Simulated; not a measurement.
A series of calculations on Ge15RuS32

Part 1: Relaxation

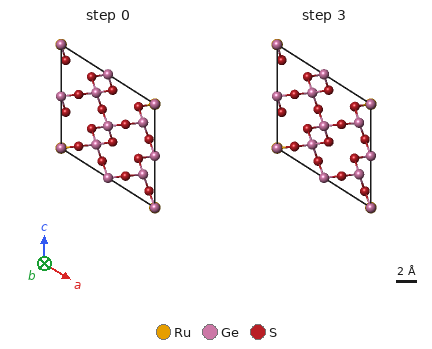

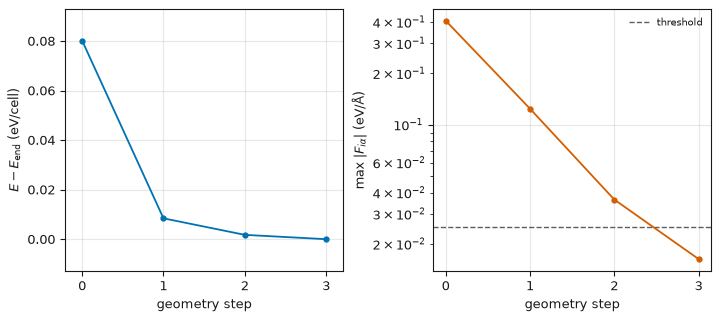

First and last geometry of a relaxation of a defect cell of composition Ge$_{15}$RuS$_{32}$, with the history of the run. Style: ball-and-stick. Shown: the cell of the calculation, along the b axis.

Case: Ru on a Ge site (a), charge +0, atoms relaxed at the host's cell.

All numbers below come from an electronic-structure code, DFT PBE, scalar-relativistic, plane waves, PAW. Settings: plane-wave cutoff 420 eV; k-point mesh 2 × 2 × 2; occupations gaussian; smearing width 0.01 eV; collinear spin; atoms relaxed in a fixed cell; force threshold 0.025 eV/Å; at most 45 steps.

### Did the run converge, and what did it change?

It converged. The largest moves, 0.066 Å, are those of S atoms. By element the largest moves are S 0.066 Å, Ge 0.031 Å. Ru stays in place. The cell stays as it was. Some distances before and after: Ru–S 2.253 → 2.211 Å, Ge–S 2.253 → 2.269 Å, Ge–S 2.253 → 2.249 Å. Among the angles between lasting bonds that change: S–Ge–S 119.3° → 116.9°, Ru–S–Ge 109.7° → 111.9°. Over 3 geometry steps the energy falls by 80.2 meV per cell of the calculation. The largest force component goes from 0.41 to 0.016 eV/Å. The program noted that the starting moments weren't kept. The run took 13 min on 4 threads of Arm Neoverse N1, with other jobs on the host, peak memory 6.3 GiB.

Part 2: Relaxation

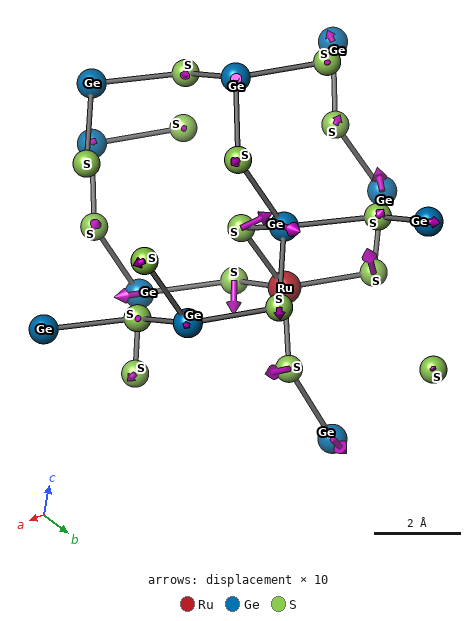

This is a relaxation of a defect cell of composition Ge15RuS32 (cell charge +1). The starting structure is drawn; purple arrows show the displacements, magnified 10 times.

Style: ball-and-stick. Shown: the atoms within 5.8 Å of the atom that moves most (axes of the cell of the calculation), slightly off an axis.

Case: Ru on a Ge site (a), charge +1, atoms relaxed at the host's cell.

These are results of DFT PBE, scalar-relativistic, plane waves, PAW, not measurements. (plane-wave cutoff 420 eV; k-point mesh 2 × 2 × 2; occupations gaussian; smearing width 0.01 eV; collinear spin; atoms relaxed in a fixed cell; force threshold 0.025 eV/Å; at most 45 steps)

### Describe the change and its energy.

After 3 geometry steps the energy has fallen by 0.115 eV per cell of the calculation. The largest force component goes from 0.45 to 0.013 eV/Å. The largest moves, 0.085 Å, are those of S atoms. By element the largest moves are S 0.085 Å, Ge 0.068 Å. Ru stays in place. The cell stays as it was. Near-neighbour distances that change, for instance: Ge–S 2.269 → 2.320 Å, Ru–S 2.211 → 2.189 Å, Ge–S 2.257 → 2.241 Å, Ge–S 2.253 → 2.261 Å. Bond angles that change, for instance: S–Ru–S 121.1° → 116.9°, S–Ge–S 104.2° → 101.4°, S–Ge–S 106.6° → 104.5°. Cost: 11 min on 4 threads of Arm Neoverse N1, on a shared host, peak memory 6.3 GiB.

Limits of the set-up: the cell is charged, on a uniform background, and energies carry no finite-size correction.

Part 3: Defect

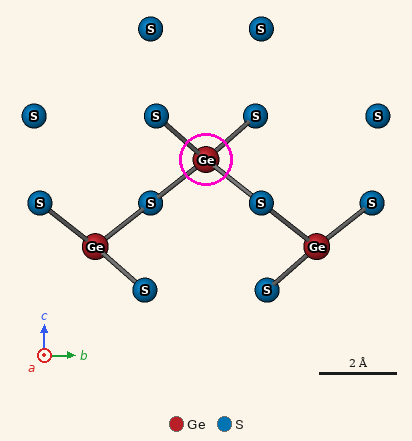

Perfect GeS2. The picture is a ball-and-stick view of the atoms within 5.4 Å of one point, in a slice 5.0 Å thick across the line of sight, seen along the a axis.

Level of theory: DFT PBE, scalar-relativistic, plane waves, PAW. Settings: plane-wave cutoff 420 eV; k-point mesh 2 × 2 × 2; occupations gaussian; smearing width 0.01 eV; collinear spin. The cell is small and the k-mesh coarse, so the numbers are rough. The axes drawn are those of the host's conventional cell.

A germanium atom is replaced by ruthenium at the ringed place, in charge state 0. The supercell has 48 sites, and the atoms are relaxed at the host's cell.

> How do the neighbours respond?

In the host the Ge atom has 4 S at 2.25 Å; the Ru atom ends with 4 S at 2.21 Å. Of the host's atoms, a sulfur atom moves furthest from its site, by 0.07 Å. The cell ends without a net magnetic moment. Relaxing the atoms from the host's sites lowers the energy by 0.08 eV. At a tolerance of 0.02 Å the relaxed supercell has space group I-4.

The relaxed defect, seen from the same direction:

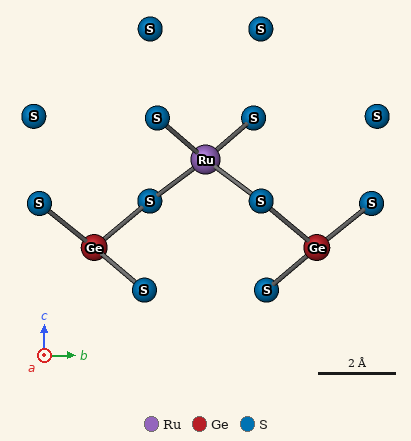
